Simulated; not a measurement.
W: geometry relaxation (part 2 of 4)

Continued. System: W (slab, 36 atoms in the cell). Method: DFT PBE+D3(BJ), scalar-relativistic, plane waves, PAW, no spin polarisation; cutoff 420 eV, 6×6×1 k-mesh, Gaussian smearing of 0.1 eV. The structure derives from an entry of the Crystallography Open Database. The input holds or restrains some coordinates.

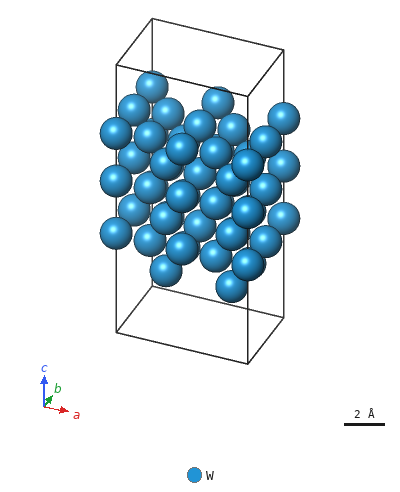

Figure 1. The geometry at step 4 of the log (spheres-only view of the cell of the calculation, with the vacuum cut short, seen slightly off an axis).

Log, continued
```
SCF iter   1: F=—  HF=-373838.721848 eV  |F-HF|=—  |Δ(HF+E_count)|=         —  Δρ=1.00e-2  dr2=6.57e0  ethr=1.21e-3  p=-0.000 e·Å  D=-2.52e-7 V/Å  ΔV_dip=0.00 eV  dr2_dipole=1.58e0  V_vac-E_F(+/−)=3.94/3.94 eV  ⟨swp⟩=1.3  Hψ=7206  notcnv=0  defer=173
efield: sawtooth ramp at fractional position 0.9500 (handed on by an earlier solve), width 0.1000; the density the first Hamiltonian is built on has a dipole p = -0.000 e·Å; the dipole correction subtracts the counter field D = -2.52e-7 V/Å, which shifts the + side's vacuum level by +0.00 eV against the − side's; the planar-averaged density in the ramp window peaks in size at 1.9e-6 e/Å³
preconditioner: auto → LDOS  [metal: Δε(μ)=0.004 eV  Ē_g=4.413 eV  σ=0.100 eV  W_gap=0.02  n_scr=322 (ndim 8)  ℏωp=13.3 eV  f_vac=0.572  D(μ)=20.70/eV (n_scr^D=82)  β→1.0]
SCF iter   2: F=—  HF=-373839.041077 eV  |F-HF|=—  |Δ(HF+E_count)|=   3.19e-1  Δρ=8.44e-3  dr2=1.10e1  ethr=1.21e-3  p=-0.042 e·Å  D=-4.49e-3 V/Å  ΔV_dip=0.11 eV  dr2_dipole=2.10e0  V_vac-E_F(+/−)=4.02/3.91 eV  ⟨swp⟩=3.3  Hψ=3450  notcnv=0  defer=173
SCF iter   3: F=—  HF=-373838.306370 eV  |F-HF|=—  |Δ(HF+E_count)|=   7.35e-1  Δρ=2.32e-3  dr2=2.15e-1  ethr=1.21e-3  p=-0.060 e·Å  D=-6.45e-3 V/Å  ΔV_dip=0.16 eV  dr2_dipole=8.23e-3  V_vac-E_F(+/−)=4.12/3.96 eV  ⟨swp⟩=2.0  Hψ=3178  notcnv=0  defer=236
SCF iter   4: F=—  HF=-373838.290554 eV  |F-HF|=—  |Δ(HF+E_count)|=   1.58e-2  Δρ=1.29e-3  dr2=6.74e-2  ethr=4.27e-5  p=-0.081 e·Å  D=-8.72e-3 V/Å  ΔV_dip=0.21 eV  dr2_dipole=3.58e-4  V_vac-E_F(+/−)=4.18/3.96 eV  ⟨swp⟩=3.0  Hψ=3288  notcnv=0  defer=251
SCF iter   5: F=—  HF=-373838.283550 eV  |F-HF|=—  |Δ(HF+E_count)|=   7.00e-3  Δρ=2.51e-4  dr2=2.82e-3  ethr=1.34e-5  p=-0.088 e·Å  D=-9.47e-3 V/Å  ΔV_dip=0.23 eV  dr2_dipole=8.81e-7  V_vac-E_F(+/−)=4.20/3.97 eV  ⟨swp⟩=2.0  Hψ=2827  notcnv=0  defer=251
SCF iter   6: F=—  HF=-373838.283841 eV  |F-HF|=—  |Δ(HF+E_count)|=   2.91e-4  Δρ=1.10e-4  dr2=5.09e-4  ethr=5.59e-7  p=-0.094 e·Å  D=-1.01e-2 V/Å  ΔV_dip=0.25 eV  dr2_dipole=1.65e-5  V_vac-E_F(+/−)=4.22/3.97 eV  ⟨swp⟩=3.0  Hψ=2818  notcnv=0  defer=251
SCF iter   7: F=-373838.283878 eV  HF=-373838.283910 eV  |F-HF|=3.16e-5  |Δ(HF+E_count)|=   6.85e-5  Δρ=4.45e-5  dr2=6.69e-5  ethr=1.98e-8  p=-0.096 e·Å  D=-1.03e-2 V/Å  ΔV_dip=0.25 eV  dr2_dipole=3.54e-8  V_vac-E_F(+/−)=4.23/3.97 eV  ⟨swp⟩=25.6  Hψ=25435  notcnv=0
WARN: dispersion: an atom stands within reach of a switch of its C6 between two reference coordination numbers of its element: through that C6 alone, e_disp changes by 0.025 eV or more while the distances to its neighbours run over a stretch of 0.05 Å that contains this geometry (sites counted from 0 in the run's list of atoms or, in a supercell that it derives, in that cell's: here a list of 36) — site 32 (W): coordination number 6.587 (about 6.40 to 6.77 with every neighbour 0.05 Å farther or nearer), switch near 6.422 between the references 10.915 (weight 1.00) and 1.929 (weight 0.00), e_disp changing by some 0.10 eV; site 33 (W): coordination number 6.587 (about 6.40 to 6.77 with every neighbour 0.05 Å farther or nearer), switch near 6.422 between the references 10.915 (weight 1.00) and 1.929 (weight 0.00), e_disp changing by some 0.10 eV; site 34 (W): coordination number 6.587 (about 6.40 to 6.77 with every neighbour 0.05 Å farther or nearer), switch near 6.422 between the references 10.915 (weight 1.00) and 1.929 (weight 0.00), e_disp changing by some 0.10 eV; site 35 (W): coordination number 6.587 (about 6.40 to 6.77 with every neighbour 0.05 Å farther or nearer), switch near 6.422 between the references 10.915 (weight 1.00) and 1.929 (weight 0.00), e_disp changing by some 0.10 eV; some 0.42 eV in sum. This is how the published method behaves, and the energy and the forces stay consistent. Where you compare this geometry's total energy with another's, compare their components.e_disp too, and, where the geometries are yours to choose, keep both on one side of the switch, which a site's coordination number tells: a relaxation that ends in reach of it can search the other side under relax.adjacent_minimum: search, except where no move that the cell, the constraints and the symmetry allow carries the atom there
SCF 2 converged in 7 iterations: F = -373838.283878 eV  dr2 = 6.69e-5
[... from here on the iterations of each SCF are left out, up to the last one ...]
relax step   2: F+E_penalty+E_count = -373838.28387827 eV  Δ(F+E_penalty+E_count) = -8.434e-1 eV  max|allowed force component| = 1.096e0 eV/Å  Δτ_max = 0.1950 Å  (7 SCF iters, dr2 threshold 1.00e-4 eV, accepted)
efield: sawtooth ramp at fractional position 0.9500 (handed on by an earlier solve), width 0.1000; the density the first Hamiltonian is built on has a dipole p = -0.096 e·Å; the dipole correction subtracts the counter field D = -1.03e-2 V/Å, which shifts the + side's vacuum level by +0.25 eV against the − side's; the planar-averaged density in the ramp window peaks in size at 3.5e-6 e/Å³
preconditioner: auto → LDOS  [metal: Δε(μ)=0.019 eV  Ē_g=4.451 eV  σ=0.100 eV  W_gap=0.11  n_scr=322 (ndim 8)  ℏωp=13.3 eV  f_vac=0.573  D(μ)=24.07/eV (n_scr^D=120)  β→1.0]
SCF 3 converged in 6 iterations: F = -373838.480436 eV  dr2 = 4.75e-5
relax step   3: F+E_penalty+E_count = -373838.48043606 eV  Δ(F+E_penalty+E_count) = -1.966e-1 eV  max|allowed force component| = 2.487e-1 eV/Å  Δτ_max = 0.0907 Å  (6 SCF iters, dr2 threshold 7.51e-5 eV, accepted)
efield: sawtooth ramp at fractional position 0.9500 (handed on by an earlier solve), width 0.1000; the density the first Hamiltonian is built on has a dipole p = -0.041 e·Å; the dipole correction subtracts the counter field D = -4.44e-3 V/Å, which shifts the + side's vacuum level by +0.11 eV against the − side's; the planar-averaged density in the ramp window peaks in size at 3.0e-6 e/Å³
preconditioner: auto → LDOS  [metal: Δε(μ)=0.025 eV  Ē_g=4.396 eV  σ=0.100 eV  W_gap=0.14  n_scr=322 (ndim 8)  ℏωp=13.3 eV  f_vac=0.571  D(μ)=21.27/eV (n_scr^D=94)  β→1.0]
SCF 4 converged in 8 iterations: F = -373838.502670 eV  dr2 = 5.97e-7
relax step   4: F+E_penalty+E_count = -373838.50267002 eV  Δ(F+E_penalty+E_count) = -2.223e-2 eV  max|allowed force component| = 1.281e-1 eV/Å  Δτ_max = 0.0485 Å  (8 SCF iters, dr2 threshold 3.87e-6 eV, accepted)
efield: sawtooth ramp at fractional position 0.9500 (handed on by an earlier solve), width 0.1000; the density the first Hamiltonian is built on has a dipole p = -0.038 e·Å; the dipole correction subtracts the counter field D = -4.09e-3 V/Å, which shifts the + side's vacuum level by +0.10 eV against the − side's; the planar-averaged density in the ramp window peaks in size at 3.2e-6 e/Å³
preconditioner: auto → LDOS  [metal: Δε(μ)=0.022 eV  Ē_g=4.408 eV  σ=0.100 eV  W_gap=0.12  n_scr=322 (ndim 8)  ℏωp=13.3 eV  f_vac=0.571  D(μ)=22.50/eV (n_scr^D=108)  β→1.0]
SCF 5 converged in 7 iterations: F = -373838.508150 eV  dr2 = 3.58e-7
relax step   5: F+E_penalty+E_count = -373838.50814996 eV  Δ(F+E_penalty+E_count) = -5.480e-3 eV  max|allowed force component| = 2.486e-2 eV/Å  Δτ_max = 0.0137 Å  (7 SCF iters, dr2 threshold 1.03e-6 eV, accepted)
iter 1 solved again at ethr=7.14e-11 eV; its pass at ethr=3.10e-3 eV (dr2=3.60e-7 eV) is discarded
SCF iter   1: F=—  HF=-373838.508319 eV  |F-HF|=—  |Δ(HF+E_count)|=         —  Δρ=2.69e-6  dr2=3.59e-7  ethr=7.14e-11  p=-0.042 e·Å  D=-4.56e-3 V/Å  ΔV_dip=0.11 eV  dr2_dipole=1.26e-8  V_vac-E_F(+/−)=4.12/4.01 eV  ⟨swp⟩=1.0  Hψ=4942  notcnv=0
efield: sawtooth ramp at fractional position 0.9500 (handed on by an earlier solve), width 0.1000; the density the first Hamiltonian is built on has a dipole p = -0.042 e·Å; the dipole correction subtracts the counter field D = -4.56e-3 V/Å, which shifts the + side's vacuum level by +0.11 eV against the − side's; the planar-averaged density in the ramp window peaks in size at 3.2e-6 e/Å³
preconditioner: auto → LDOS  [metal: Δε(μ)=0.020 eV  Ē_g=4.406 eV  σ=0.100 eV  W_gap=0.11  n_scr=322 (ndim 8)  ℏωp=13.3 eV  f_vac=0.571  D(μ)=22.31/eV (n_scr^D=106)  β→1.0]
SCF iter   2: F=—  HF=-373838.508150 eV  |F-HF|=—  |Δ(HF+E_count)|=   1.69e-4  Δρ=2.95e-6  dr2=5.37e-7  ethr=7.13e-11  p=-0.043 e·Å  D=-4.58e-3 V/Å  ΔV_dip=0.11 eV  dr2_dipole=5.20e-8  V_vac-E_F(+/−)=4.12/4.01 eV  ⟨swp⟩=2.0  Hψ=2627  notcnv=0
SCF iter   3: F=—  HF=-373838.508150 eV  |F-HF|=—  |Δ(HF+E_count)|=   1.48e-8  Δρ=1.95e-6  dr2=1.91e-7  ethr=7.13e-11  p=-0.043 e·Å  D=-4.58e-3 V/Å  ΔV_dip=0.11 eV  dr2_dipole=4.03e-11  V_vac-E_F(+/−)=4.12/4.01 eV  ⟨swp⟩=2.3  Hψ=2629  notcnv=0
SCF iter   4: F=-373838.508150 eV  HF=-373838.508150 eV  |F-HF|=2.85e-8  |Δ(HF+E_count)|=   7.22e-9  Δρ=6.40e-7  dr2=3.71e-8  ethr=1.98e-11  p=-0.043 e·Å  D=-4.59e-3 V/Å  ΔV_dip=0.11 eV  dr2_dipole=5.06e-10  V_vac-E_F(+/−)=4.12/4.01 eV  ⟨swp⟩=10.1  Hψ=15840  notcnv=0
SCF 6 converged in 4 iterations: F = -373838.508150 eV  dr2 = 3.71e-8
relax step   6: F+E_penalty+E_count = -373838.50815016 eV  Δ(F+E_penalty+E_count) = -2.033e-7 eV  max|allowed force component| = 2.482e-2 eV/Å  Δτ_max = 0.0000 Å  (4 SCF iters, accepted)
dispersion: the relaxed geometry stands within reach of a switch of an atom's C6, across which e_disp changes (each atom's share, over what another start of this relaxation can change, counted as every distance, on this fixed cell: site 32 (W), some 0.11 eV, crossed with farther neighbours; site 33 (W), some 0.11 eV, crossed with farther neighbours; site 34 (W), some 0.11 eV, crossed with farther neighbours; site 35 (W), some 0.11 eV, crossed with farther neighbours; some 0.45 eV in sum): a start on the other side of the switch can end at another minimum, lower or higher, and the walk did not compare the two: the deck asks for no search across the switch (relax.adjacent_minimum is not search) (hamiltonian.dispersion, Limitations)
SCF converged after 4 iterations
Free energy (F): -373838.508150 eV
Harris-Foulkes:  -373838.508150 eV  (|F-HF|=2.85e-8)
Internal energy: -373838.396603 eV  (E = F + TS)
E sigma→0 (E₀):  -373838.452377 eV
Entropy (-TS):   -0.111547 eV (-3.099 meV/atom)
Fermi energy:    4.992933 eV
Dipole field:    D = -0.004577 V/Å  (p = -0.042499 e·Å, saw-weighted, corrected)
Work function:   Φ+ = 4.1212 eV   Φ− = 4.0100 eV
Levels:          The Fermi level and band energies are counted from a zero that moves with the ramp; work functions are not
--- Per-component energies (eV) ---
  E_band       = -11655.060940
  E_kinetic    = 16133.944958
  E_local      = -616663.740946  (includes V_loc(G=0)·N_el)
  E_nonlocal   = 53.681809
  E_hartree    = 300929.675722
  E_xc         = -9565.335637
  E_vxc        = -8537.696038  (∫ρ·V_xc dr)
  E_paw        = -308252.664017  (= ΣΔE_a)
  E_vpaw       = -4500.472735  (= ΣTr[D̂ρ^β])
  E_aug_tail   = -0.002132  (compensation charges beyond the density's cutoff)
  E_efield     = 0.000097  (sawtooth field / dipole correction)
  E_vefield    = -0.028618  (∫n·V_field dr)
  E_ewald      = 243543.709776
  E_disp       = -17.666235  (pairwise vdW)
  E_smearing   = -0.111547  (= −TS)
  E_closure    = -0.000000  (closes the sum)
  Σ components = -373838.508150   (vs F -373838.508150, Δ=0.00e0)
--- Forces (eV/Å), atoms counted from 1 ---
  atom   1  W      0.00000000     0.00000000     2.41673788
  atom   2  W      0.00000000     0.00000000     2.41673788
  atom   3  W      0.00000000     0.00000000     2.41673788
  atom   4  W      0.00000000     0.00000000     2.41673788
  atom   5  W     -0.00000000    -0.00000000    -0.27566414
  atom   6  W     -0.00000000    -0.00000000    -0.27566414
  atom   7  W     -0.00000000    -0.00000000    -0.27566414
  atom   8  W     -0.00000000    -0.00000000    -0.27566414
  atom   9  W     -0.00000000     0.00000000    -1.03621986
  atom  10  W     -0.00000000     0.00000000    -1.03621986
  atom  11  W     -0.00000000     0.00000000    -1.03621986
  atom  12  W     -0.00000000     0.00000000    -1.03621986
  atom  13  W     -0.00000000    -0.00000000    -1.10217505
  atom  14  W     -0.00000000    -0.00000000    -1.10217505
  atom  15  W     -0.00000000    -0.00000000    -1.10217505
  atom  16  W     -0.00000000    -0.00000000    -1.10217505
  atom  17  W      0.00000000    -0.00000000     0.02270685
  atom  18  W      0.00000000    -0.00000000     0.02270685
  atom  19  W     -0.00000000    -0.00000000     0.02270685
  atom  20  W      0.00000000    -0.00000000     0.02270685
  atom  21  W     -0.00000000     0.00000000    -0.02482406
  atom  22  W     -0.00000000     0.00000000    -0.02482406
  atom  23  W     -0.00000000     0.00000000    -0.02482406
  atom  24  W     -0.00000000     0.00000000    -0.02482406
  atom  25  W      0.00000000     0.00000000    -0.01404222
  atom  26  W      0.00000000     0.00000000    -0.01404222
  atom  27  W     -0.00000000     0.00000000    -0.01404222
  atom  28  W      0.00000000     0.00000000    -0.01404222
  atom  29  W      0.00000000     0.00000000     0.02135505
  atom  30  W      0.00000000     0.00000000     0.02135505
  atom  31  W      0.00000000     0.00000000     0.02135505
  atom  32  W      0.00000000     0.00000000     0.02135505
  atom  33  W     -0.00000000    -0.00000000    -0.00794881
  atom  34  W     -0.00000000    -0.00000000    -0.00794881
  atom  35  W      0.00000000    -0.00000000    -0.00794881
  atom  36  W     -0.00000000    -0.00000000    -0.00794881
  max |Σ_I F_I| component: 2.97e-4 eV/Å
--- Band table (eV; the first three rows and the last of 7) ---
  k-point 0: bands = ["-69.0396", "-68.9992", "-68.9992", "-68.9992", "-68.9922", "-68.9881", "-68.9881", "-68.9881", "-68.9606", "-68.9529", ... 93 levels left out ..., "-32.9125", "-32.9125", "-32.8900", "-32.8900", "-32.8900", "-32.8327", "-32.8131", "-32.8131", "-32.8131", "-32.7683", "-32.7683", "-32.7683", "-32.7458", "-32.7458", "-32.7412", "-32.7412", "-32.7412", "-32.7012", "-32.7012", "-32.7012", "-32.6611", "-32.6278", "-32.6278", "-32.6278", "-32.6009", "-32.6009", "-32.6009", "-32.5943", "-32.5650",
      "-32.5650", "-32.5538", "-32.5538", "-32.5538", "-32.4886", "-32.4886", "-32.4886", "-32.3858", "-32.3858", "-32.3854", "-32.3854", "-32.3854", "-3.8581", "-2.1471", "-0.9955", "-0.9955", "-0.9955", "-0.8308", "-0.8308", "-0.8308", "-0.6591", "-0.6591", "-0.6591", "-0.5794", "-0.5794", "-0.5794", "-0.2913", "-0.2913", "-0.0196", "0.0887", "0.0887", "0.0887", "0.7314", "0.7314", "0.7314", "0.8214", "0.8214", "0.8214", "0.9277", "0.9277",
      "1.3238", "1.3490", "1.3490", "1.3490", "1.3635", "1.3635", "1.3635", "1.6394", "1.6477", "1.6477", "1.6477", "1.7211", "1.7211", "1.7211", "1.7827", "1.7827", "1.7827", "1.8661", "1.8661", "2.0855", "2.0855", "2.1407", "2.1776", "2.1776", "2.1776", "2.2191", "2.2191", "2.4045", "2.4045", "2.4045", "2.4144", "2.4144", "2.4144", "2.4771", "2.4771", "2.4771", "2.5566", "2.5566", "2.5566", "2.7404",
      "2.7404", "2.7404", "2.8816", "2.9572", "2.9572", "2.9627", "2.9627", "2.9627", "3.0751", "3.0751", "3.0751", "3.1874", "3.1874", "3.2153", "3.2153", "3.2153", "3.5901", "3.5901", "3.5901", "3.7760", "3.7760", "3.7760", "3.8104", "3.8104", "3.8992", "3.9750", "3.9750", "3.9750", "3.9961", "3.9961", "4.3106", "4.3106", "4.3106", "4.4064", "4.7201", "4.7201", "4.7201", "4.9951", "4.9951", "4.9951",
      "5.1879", "5.3379", "5.3379", "5.3379", "5.3606", "5.3606", "5.3606", "5.6699", "5.8404", "5.8404", "5.8404", "6.0312", "6.0312", "6.0312", "6.1998", "6.1998", "6.1998", "6.5412", "6.5412", "6.5412", "6.5885", "6.5885", "6.7251", "6.7251", "6.7449", "6.7449", "6.7449", "7.1608", "7.1608", "7.1608", "7.2081", "7.2081", "7.2081", "7.2383", "7.2383", "7.2383", "7.3022", "7.3022", "7.3354", "7.3354",
      "7.3354", "7.3370", "7.3370", "7.4289", "7.4289", "7.4289", "7.4978", "7.4978", "7.4978", "7.5056", "7.5056"]
```

Timing: the PBE+D3(BJ) relaxation behind this (36 atoms in its input) took 5.4 min of wall time on 8 threads of Intel Xeon Platinum 8488C (Sapphire Rapids), with a peak memory of 13 GiB. Launch command: `dft run input.yaml --threads 8 --pin off --max-ram 22528MiB --backend cpu --events-out ev --progress --plain --runs-dir out`. The host was shared, and the program was a development build.
